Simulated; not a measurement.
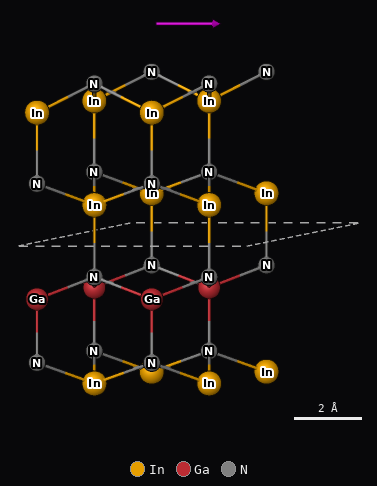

Crystalline In3GaN4 (P3m1): the crystal above a cut along the (0 0 1) plane of the conventional cell (between a plane of N below and one of In above, 2.18 Å apart) is slid rigidly by fractions of an in-plane lattice vector 3.46 Å long (a generalised stacking fault). One cut stands in each cell, which starts 11.2 Å high; nothing is relaxed, and the dashed outline marks the cut, the arrow on top the direction of slip. The picture shows the perfect crystal around the cut (dashed). A ball-and-stick model of the layers on both sides of the cut, seen from the side, nearly along the cut plane.

Level of theory: DFT r2SCAN, scalar-relativistic, plane waves, PAW. (plane-wave cutoff 500 eV; k-point mesh 11 × 11 × 3; occupations gaussian; smearing width 0.03 eV; no spin polarisation). Energies (free energies at the smearing named) are counted from the relaxed crystal.

Input file:
```yaml
crystal:
  lattice:
    - [-3.4551026229, 0.0, 0.0]
    - [-1.7275513115, -2.9922066441, 0.0]
    - [0.0, 0.0, 11.2485965707]
  atoms:
    - { symbol: In, position: [0.0, 0.0, 0.7495491716] }
    - { symbol: In, position: [0.3333333333, 0.3333333333, 0.0090330957] }
    - { symbol: In, position: [0.3333333333, 0.3333333333, 0.48987142] }
    - { symbol: Ga, position: [0.0, 0.0, 0.2465144184] }
    - { symbol: "N", position: [0.0, 0.0, 0.0751713374] }
    - { symbol: "N", position: [0.0, 0.0, 0.557682747] }
    - { symbol: "N", position: [0.3333333333, 0.3333333333, 0.295830514] }
    - { symbol: "N", position: [0.3333333333, 0.3333333333, 0.8171452959] }
basis:
  ecutwfc: 500
kpoints:
  mp_grid: { grid: [11, 11, 3] }
hamiltonian:
  xc: r2scan
scf:
  occupations: { method: gaussian, width: 0.03 }
output:
  forces: true
  stress: true
  eigenvalues: true
```

Command:
```bash
dft run input.yaml --threads 2 --pin off --max-ram 5120MiB --backend cpu --events-out ev --progress --plain --runs-dir out
```

Question: What energies does the calculation give (the slip: 0.00, 0.10, 0.20, 0.30, 0.40, 0.50, 0.60, 0.70, 0.80, 0.90, 1.00)?

Answer:
```csv
slip (fraction of the lattice vector),γ (mJ/m²)
0.00,0
0.10,98
0.20,400
0.30,866
0.40,1319
0.50,1513
0.60,1319
0.70,866
0.80,400
0.90,98
1.00,0
```

Points that are alike by symmetry were computed once.

The curve starts and ends at zero, since a full lattice vector restores the crystal. Its highest computed point is 1513 mJ/m² at slip 0.50, which the unstable stacking-fault energy of this rigid path equals or slightly exceeds. No local minimum shows among the points, so there is no metastable fault on this line. The path is symmetric about half-way. Relaxation across the fault would lower the values.

Timing: 6 of the runs behind this (r2SCAN single point; inputs of 8 atoms) took 13 to 60 s of wall time each (median 49 s), on 2 threads of Intel Xeon 6975P-C (Granite Rapids). The hosts were shared with other jobs. The program was a development build.
